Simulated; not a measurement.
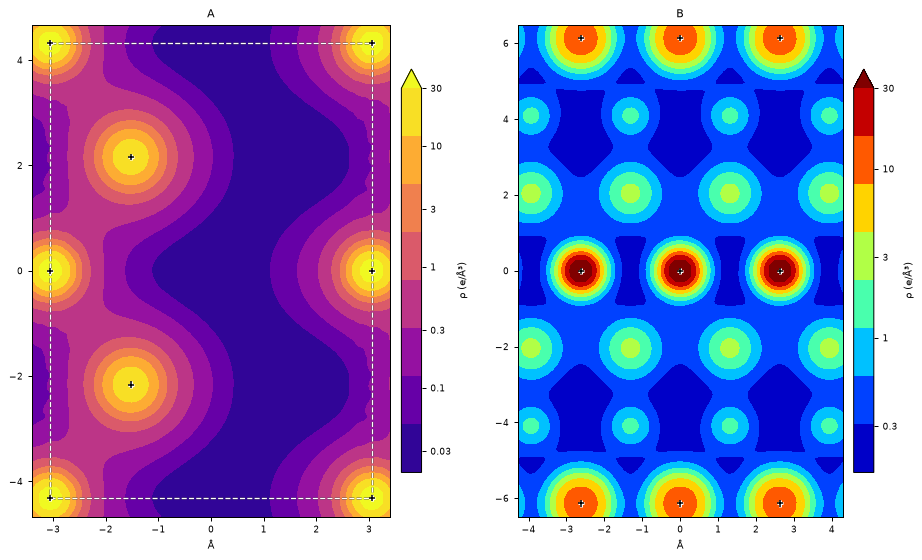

The valence pseudo-density of 2 systems, each on a plane through atoms (crosses mark nuclei in the plane).

All numbers below come from an electronic-structure code, DFT PBEsol, scalar-relativistic, plane waves, PAW.

System 1: CuPt, the (100) plane of the conventional cell. Space group R-3m; a structure from a database of computed crystals, not necessarily the ambient phase; changed on purpose from its base cell (volume × 0.91, shape and atoms relaxed); computed pressure about 28 GPa in this cell; computed without spin polarisation.

System 2: GaSb, the (110) plane of the conventional cell. Space group F-43m.

```cif
data_structure
_symmetry_space_group_name_H-M 'P 1'
_symmetry_Int_Tables_number 1
_cell_length_a 6.1112
_cell_length_b 6.1112
_cell_length_c 6.1112
_cell_angle_alpha 90.000
_cell_angle_beta 90.000
_cell_angle_gamma 90.000
_cell_volume 228.24
loop_
_atom_site_label
_atom_site_type_symbol
_atom_site_fract_x
_atom_site_fract_y
_atom_site_fract_z
_atom_site_occupancy
Ga1 Ga 0.50000 0.50000 0.00000 1
Ga2 Ga 0.00000 0.50000 0.50000 1
Ga3 Ga 0.00000 0.00000 0.00000 1
Ga4 Ga 0.50000 0.00000 0.50000 1
Sb1 Sb 0.25000 0.75000 0.25000 1
Sb2 Sb 0.75000 0.75000 0.75000 1
Sb3 Sb 0.75000 0.25000 0.25000 1
Sb4 Sb 0.25000 0.25000 0.75000 1
```

> Match each panel to its system.

Panel A is system 2, GaSb: the plane holds Ga and Sb. Ga–Sb (2.65 Å): ρ is about 0.42 e/Å³ halfway. Panel B is system 1, CuPt: the plane holds Cu and Pt. Cu–Cu (2.62 Å): ρ is about 0.26 e/Å³ halfway.

Wall times with 2 atoms in the input: PBEsol single point, 43 s; PBEsol fixed-volume relaxation, 92 s. They ran on one thread of Arm Neoverse V1. Launch command: `dft run input.yaml --threads 1 --pin off --max-ram 2560MiB --backend cpu --events-out ev --progress --plain --runs-dir out`. This isn't a like-for-like benchmark. The hosts were shared with other jobs. The program was a development build.
